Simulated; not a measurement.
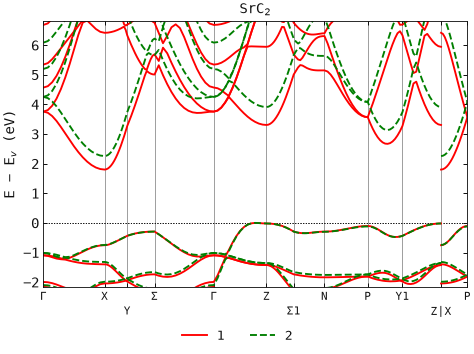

Band structures of SrC2, space group I4/mmm (No. 139), 3 atoms in the primitive cell (a = 4.114 Å, c = 6.766 Å (tetragonal axes)), by two methods on the same cell. Each is counted from its own valence-band top.

### Which curve is which? The methods: r2SCAN, PBEsol.

1 is PBEsol; 2 is r2SCAN. PBEsol gives a gap of 1.80 eV along the path and r2SCAN gives a gap of 2.26 eV along the path.

Settings. PBEsol: built-in PAW, no spin polarisation, no spin-orbit coupling, 9×9×9 k mesh, 420 eV cutoff, Fermi-Dirac smearing of 0.05 eV. r2SCAN: built-in PAW, no spin polarisation, no spin-orbit coupling, 9×9×9 k mesh, 500 eV cutoff, Fermi-Dirac smearing of 0.05 eV.

In reduced coordinates of the cell that was run, X is (0, 0, 0.5), Y is (−0.185, 0.185, 0.5), Σ is (−0.342, 0.342, 0.342), Z is (0.5, 0.5, −0.5), Σ1 is (0.342, 0.658, −0.342), N is (0, 0.5, 0), P is (0.25, 0.25, 0.25) and Y1 is (0.5, 0.5, −0.185). Bands are joined in order of energy. The cell is at 6 GPa in r2SCAN and 5 GPa in PBEsol. Forces of over 1 eV/Å show positions far from the minimum, so gaps and moduli don't describe the material at rest. The PAW data sets were made with another functional. LDA, GGA and most meta-GGA functionals understate gaps.

Wall time of the runs with 3 atoms in the input: PBEsol band structure, 2.8 s on 2 threads of Intel Xeon Platinum 8488C (Sapphire Rapids); r2SCAN band structure, 13 s on 2 threads of Arm Neoverse V1. This isn't a like-for-like benchmark. The hosts were shared with other jobs. The program was a development build.
